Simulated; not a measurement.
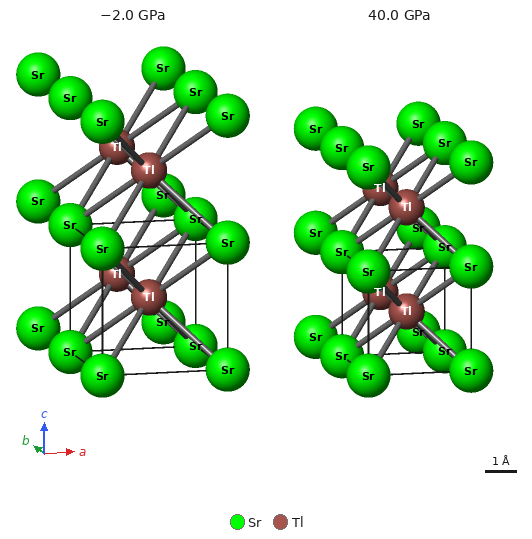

Crystalline SrTl (set up in Pm-3m), relaxed (cell and atoms) at several target pressures. The picture shows the first and the last member. The picture is a ball-and-stick view of the cell of the calculation, repeated 1 × 2 × 2 with one cell outlined, seen slightly off an axis.

Computed with an electronic-structure code: DFT PBE, scalar-relativistic, plane waves, PAW. (plane-wave cutoff 420 eV; k-point mesh 10 × 10 × 10 at −2.0 to 5.0, 12 × 12 × 12 at 10.0 to 40.0 GPa; occupations gaussian; smearing width 0.1 eV; no spin polarisation; cell and atoms relaxed; force threshold 0.008 eV/Å)

```tsv
pressure (GPa)	volume (Å³/atom)	a (Å)
−2.0	38.474	4.253
0.0	34.761	4.112
2.0	32.520	4.022
5.0	?	?
10.0	27.595	3.807
20.0	24.535	3.661
40.0	21.220	3.488
```

Question: Fill in the missing row.

Answer: Murnaghan's form V = V₀(1 + B′P/B₀)^(−1/B′), with V₀ = 34.761 Å³ from the row at zero pressure, fits the other rows with B₀ = 24.8 GPa and B′ = 4.21 (largest miss 0.134 Å³). At 5.0 GPa it gives 34.761 × (1 + 4.21 × 5.0/24.8)^(−1/4.21) = 30.040 Å³ per atom. The calculation gives 30.247 Å³/atom (a = 3.926 Å). The estimate is 0.207 Å³/atom too low. From the first member to the last: Sr–Sr 4.253 → 3.488 Å, Sr–Tl 3.684 → 3.021 Å.

The whole series:

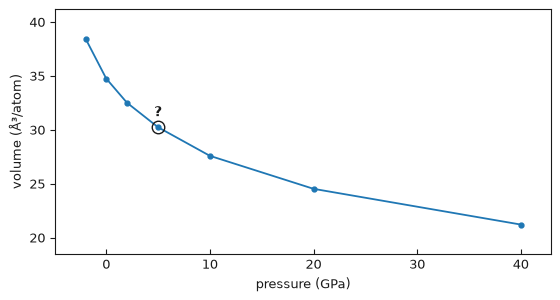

Timing: 7 of the runs behind this (inputs of 2 atoms) took 12 to 37 s of wall time each (median 21 s), on one thread of Intel Xeon at 2.5 GHz (Skylake/Cascade Lake), where recorded. Of these: PBE cell relaxation, 37 s. Launch command of the longest: `dft run input.yaml --threads 1 --pin off --max-ram 2560MiB --backend cpu --events-out ev --progress --plain --runs-dir out`. Some hosts were shared, and the program was a development build.
